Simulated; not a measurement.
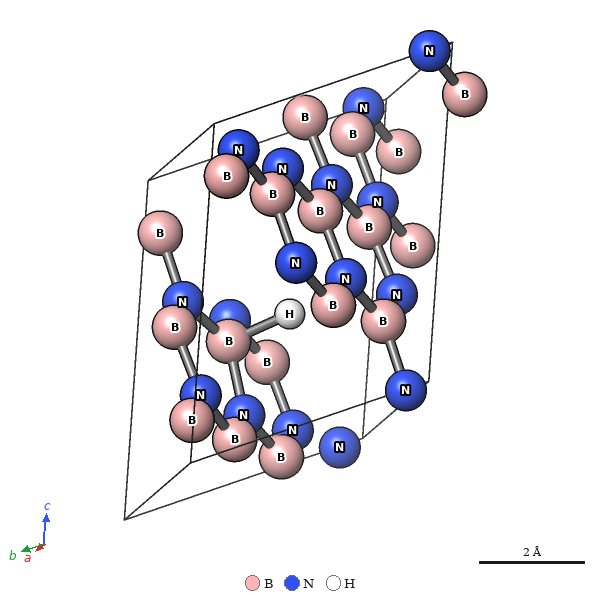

A ball-and-stick rendering, viewed from a general direction. Lines trace the edges of the supercell. The host is BN, in a cell of 24 sites, and the cell is neutral.

Describe the defect.

An interstitial hydrogen atom. It is bonded to one B at about 1.3 Å.

Theory: DFT PBE+D3(BJ), scalar-relativistic, plane waves, PAW. Numerical settings: a kinetic-energy cutoff of 420 eV, k-point mesh 2×2×2, Gaussian smearing of 0.01 eV, collinear spins.

Does the defect carry a magnetic moment?

Yes, a net moment of 1.0 μB per cell in this solution.

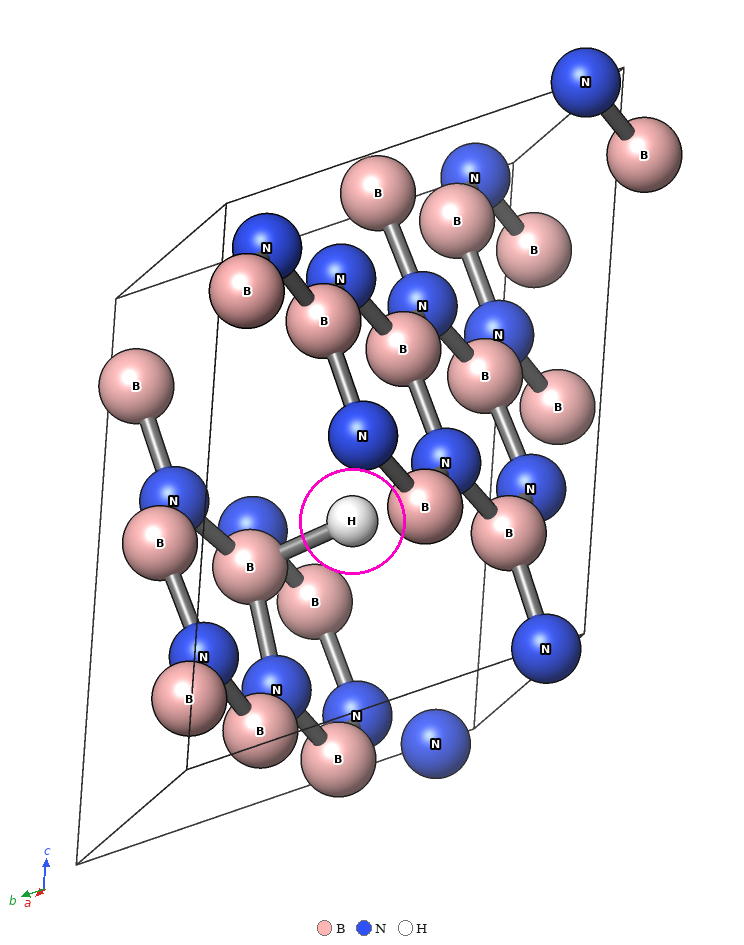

The same cell with a ring at the defect's site.

The atoms were relaxed in the host's cell with the program, DFT PBE+D3(BJ), scalar-relativistic, plane waves, PAW.

The PBE+D3(BJ) relaxation behind this (25 atoms in its input) took 58 s of wall time on 4 threads of Intel Xeon Platinum 8375C (Ice Lake), with a peak memory of 0.72 GiB. The machine was shared, and the program was a development build.
